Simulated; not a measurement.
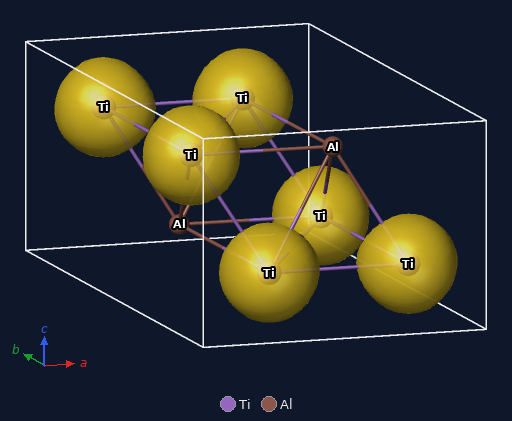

*Ti3Al. Isosurface of the valence electron density at 0.3 e/Å³ (yellow), seen at an oblique angle. Sticks mark near contacts.*

Space group P6₃/mmc; changed on purpose from its base cell (strain +0.050 along x and y, +0.050 along z, atoms carried along); computed pressure about −13 GPa in this cell; computed without spin polarisation.

The calculation used DFT PBE, scalar-relativistic, plane waves, PAW.

The density is the valence pseudo-density of a PAW calculation; it isn't the true density close to the nuclei.

```xyz
8
Lattice="6.0431 0.0000 0.0000 -3.0216 5.2335 0.0000 0.0000 0.0000 4.8868" Properties=species:S:1:pos:R:3 pbc="T T T"
Ti    4.5040    0.8886    1.2217
Ti    1.4825    4.3449    3.6651
Ti    3.0216    3.4563    1.2217
Ti   -1.4825    4.3449    3.6651
Ti    1.5391    0.8886    1.2217
Ti    0.0000    1.7772    3.6651
Al    0.0000    3.4890    1.2217
Al    3.0216    1.7445    3.6651
```

> Which contacts does the surface bridge?

At this value the density breaks into separate islands; it holds about 70 % of the electrons treated as valence (semicore included). It bridges none of the near contacts. It is pinched off along the sampled Ti–Ti (2.96 Å), Ti–Al (2.98 Å), Ti–Ti (3.02 Å) and Ti–Ti (3.08 Å) contacts. On the grid the lowest density along these lines, outside the cores, is 0.19 e/Å³ (Ti–Ti, 2.96 Å), 0.17 e/Å³ (Ti–Al, 2.98 Å), 0.16 e/Å³ (Ti–Ti, 3.02 Å) and 0.16 e/Å³ (Ti–Ti, 3.08 Å).

Timing: the PBE single point behind this (8 atoms in its input) took 28 s on 2 threads of Intel Xeon at 2.7 GHz, with a peak memory of 0.79 GiB. The command was `dft run input.yaml --threads 2 --pin off --max-ram 5120MiB --backend cpu --events-out ev --progress --plain --runs-dir out`. The host was shared, and the program was a development build.
